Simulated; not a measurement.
Consider Ga2AsP (slab).

Input file:

```
crystal:
  lattice:
    - [3.9763283405, 0.0, 0.0]
    - [-1.9881641703, 3.4436013567, 0.0]
    - [0.0, 0.0, 25.5128076016]
  atoms:
    - { symbol: Ga, position: [0.6666666667, 0.3333333333, 0.293969998] }
    - { symbol: P, position: [0.0, 0.0, 0.3238341981] }
    - { symbol: Ga, position: [0.0, 0.0, 0.4173684697] }
    - { symbol: As, position: [0.3333333333, 0.6666666667, 0.4513318243] }
    - { symbol: Ga, position: [0.3333333333, 0.6666666667, 0.5486681757] }
    - { symbol: P, position: [0.6666666667, 0.3333333333, 0.5785323758] }
    - { symbol: Ga, position: [0.6666666667, 0.3333333333, 0.6720666474] }
    - { symbol: As, position: [0.0, 0.0, 0.706030002] }
basis:
  ecutwfc: 420
kpoints:
  mp_grid: { grid: [9, 9, 1] }
hamiltonian:
  xc: pbe
scf:
  occupations: { method: gaussian, width: 0.05 }
output:
  forces: true
  stress: true
  eigenvalues: true
  write_density: true
  write_potential: true
  elf: true
  volumetric_format: npy
efield:
  axis: 3
  dipole_correction: true
  ramp_width: 0.04
```

Command:

```sh
dft run input.yaml --threads 1 --pin off --max-ram 2560MiB --backend cpu --events-out ev --progress --plain --runs-dir out
```

Not relaxed (largest force component 0.6 eV/Å).

Theory: DFT PBE, scalar-relativistic, plane waves, PAW.

### What can the converged valence pseudo-density and electron localisation function tell about the bonding?

Ga–P (2.39 Å): ρ is about 0.5 e/Å³ halfway; the ELF peaks at about 0.90 in the valence shell of P, 0.7 Å from its nucleus, and is about 0.70 at the midpoint.

### Does the calculation give a band gap?

It has no gap at the Fermi level in this calculation.

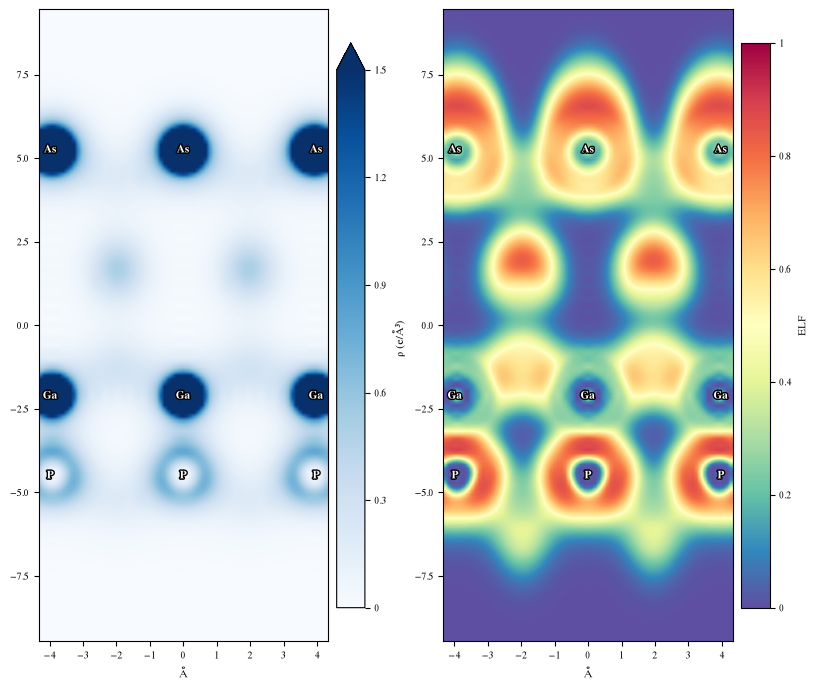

Computed valence pseudo-density and electron localisation function on the (010) plane of the calculation cell, a cut from vacuum to vacuum, in this order. 

In a PAW calculation such maps are meaningful between the atoms, not at the nuclei.

Cost: the PBE single point behind this (8 atoms in its input) took 67 s of wall time on one thread of Intel Xeon at 2.5 GHz (Skylake/Cascade Lake), with a peak memory of 0.61 GiB. The host was shared, and the program was a development build.
